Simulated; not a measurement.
Br: several calculations on one system

### Relaxation

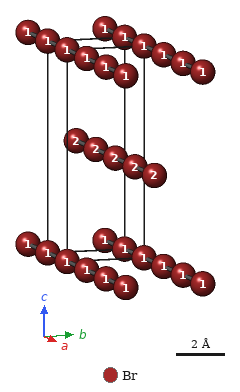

A crystal of Br (set up in Immm), before the relaxation. A ball-and-stick model of the cell of the calculation, repeated 3 × 1 × 1 with one cell outlined, seen slightly off an axis.

Case: uniaxial strain along c of +1.0 %; a, b and atoms relaxed.

Level of theory: DFT PBE, scalar-relativistic, plane waves, PAW.

Input
```yaml
crystal:
  lattice:
    - [2.610624758, 0.0, 0.0]
    - [0.0, 3.3937376792, 0.0]
    - [0.0, 0.0, 8.9654295839]
  atoms:
    - { symbol: Br, position: [0.0, 0.0, 0.0] }
    - { symbol: Br, position: [0.5, 0.5, 0.5] }
basis:
  ecutwfc: 420
kpoints:
  mp_grid: { grid: [16, 12, 6] }
hamiltonian:
  xc: pbe
scf:
  occupations: { method: gaussian, width: 0.1 }
output:
  forces: true
  stress: true
  eigenvalues: true
relax:
  adjacent_minimum: "off"
  f_tol: 0.008
  max_steps: 40
  cell: { stress_tol: 0.05, fix: [c, angles] }
```

Where does the relaxation end?

Answer. Over 7 accepted moves (10 points after the start) the energy falls by 11.4 meV per atom. All forces vanish by symmetry, so only the cell relaxes. Pressure: 0.03 GPa at the start and −0.01 GPa at the end. The line search rejected the trial step at point 4 of the run, counted from 0. The SCF was repeated twice at an unchanged geometry on a basis and grid sized afresh for the cell, which shifted the energy by 0.6 meV per atom at most. The atoms keep their places relative to the cell (all moves are under 0.005 Å). Cell: a 2.611 → 2.551 Å (−2.3 %), b 3.394 → 3.879 Å (+14.3 %), c unchanged at 8.965 Å. Volume +11.7 %. Near-neighbour distances that change, for instance: Br1–Br1 2.611 → 2.551 Å. The space group stays Immm (No. 71). The run took of the order of 2.1 core-minutes on a shared host.

The end point in the same view:

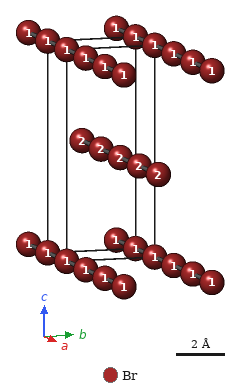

### Relaxation

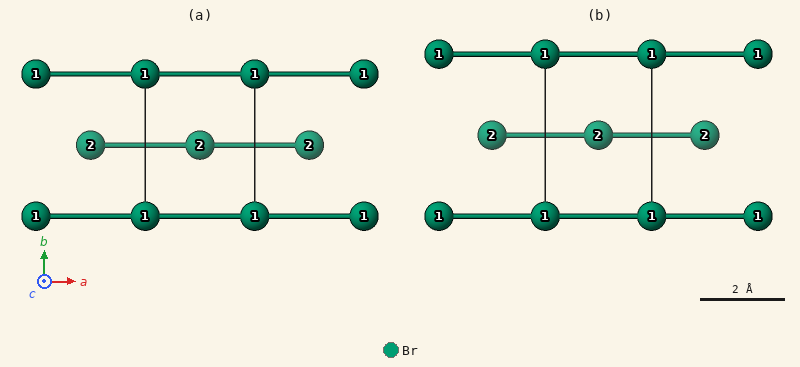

The structure of a crystal of Br (set up in Immm) before (left) and after (right) a relaxation, at one scale.

The picture is a ball-and-stick view of the cell of the calculation, seen along the c axis.

Case: uniaxial strain along c of -1.0 %; a, b and atoms relaxed.

Level of theory: DFT PBE, scalar-relativistic, plane waves, PAW. (plane-wave cutoff 420 eV; k-point mesh 16 × 12 × 6; occupations gaussian; smearing width 0.1 eV; no spin polarisation; cell relaxed at fixed c, angles; force threshold 0.008 eV/Å; at most 40 steps)

Summarise the run.

Answer. The atoms keep their places relative to the cell (all moves are under 0.005 Å). Cell: a 2.624 → 2.551 Å (−2.8 %), b 3.411 → 3.888 Å (+14.0 %), c unchanged at 8.788 Å. Volume +10.8 %. Among the contacts that change: Br1–Br1 2.624 → 2.551 Å. The space group stays Immm (No. 71). The energy falls by 12.0 meV per atom in 7 accepted moves (10 points after the start). All forces vanish by symmetry, so only the cell relaxes. The pressure goes from −0.28 to −0.01 GPa. The line search rejected the trial step at point 5 of the run, counted from 0. At 2 points the geometry stayed and the basis and grid were re-selected for the new cell (energy shift of 0.5 meV per atom at most each time).

### Series

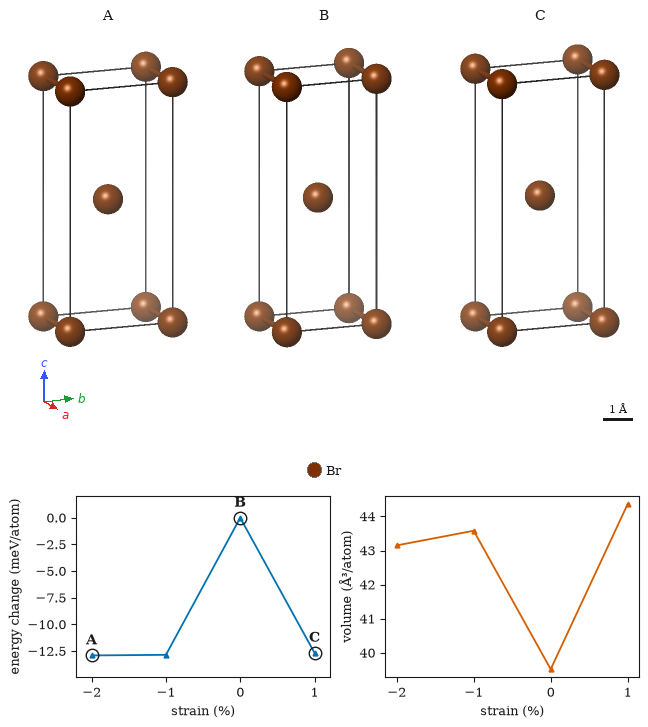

Members of a series of calculations on solid Br (set up in Immm), marked on the first curve. The picture is a ball-and-stick view of the cell of the calculation, seen slightly off an axis.

Computed with DFT PBE, scalar-relativistic, plane waves, PAW. (plane-wave cutoff 420 eV; k-point mesh 16 × 12 × 6; occupations gaussian; smearing width 0.1 eV; no spin polarisation)

Q: Which kind of strain is it, and how does the structure respond?

A: Uniaxial strain along c; a, b and atoms relaxed. A (strain −2.0 %): energy change −12.9 meV/atom, volume 43.15 Å³ per atom. B (strain 0.0 %): energy change 0.0 meV/atom, volume 39.52 Å³ per atom. C (strain 1.0 %): energy change −12.7 meV/atom, volume 44.36 Å³ per atom. The rest compares A with C. The drawn cell changes as follows: a unchanged at 2.551 Å, b 3.889 → 3.879 Å (−0.3 %), c 8.699 → 8.965 Å (+3.1 %); the volume changes by +2.8 %. 
